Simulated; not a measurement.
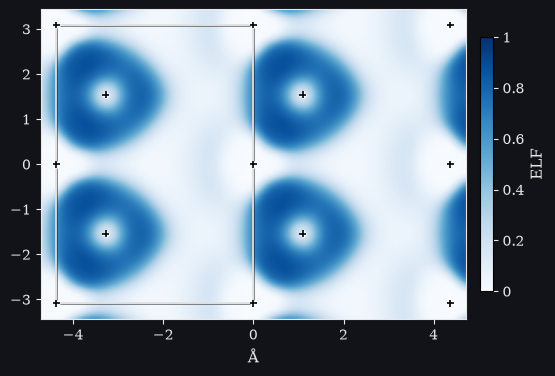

The ELF on a plane through atoms (crosses mark nuclei in the plane).

All numbers below come from Kohn-Sham DFT of a periodic cell, PBEsol, all-electron PAW datasets made for the crystal.

Candidates:
A. Yb, a = 3.88 Å, b = 3.88 Å, c = 6.39 Å, α = 90.00°, β = 90.00°, γ = 120.00°. Space group P6₃/mmc; computed pressure about −3 GPa in this cell; no Hubbard U on the f states and no spin–orbit coupling; the program warned that a starting moment wasn't kept; spin-polarised, but the moments vanished.
B. AlN, a = 4.37 Å, b = 4.37 Å, c = 4.37 Å, α = 90.00°, β = 90.00°, γ = 90.00°. Space group F-43m; a cell that goes back to a database of computed crystals (as listed there, or changed since), not necessarily the ambient phase.
C. NbRu, a = 3.00 Å, b = 3.00 Å, c = 3.38 Å, α = 90.00°, β = 90.00°, γ = 90.00°. Space group P4/mmm; computed pressure about 5 GPa in this cell.

**Which candidate gave the map?**

Candidate B: AlN on the (101) plane of the conventional cell, which holds Al and N. Al–N (1.89 Å): the ELF peaks at about 0.90 between the atoms; a shared but strongly polarised pair.

Wall times with 2 atoms in the input: PBEsol single point, 2.1 s on 2 threads; PBEsol band structure (2 runs), 18 to 58 s each on 1 to 2 threads. They ran on AMD EPYC (Zen 3) or Arm Neoverse V2. The times give a sense of scale, and aren't a controlled comparison. The hosts were shared, so the times are rough. The program was a development build.
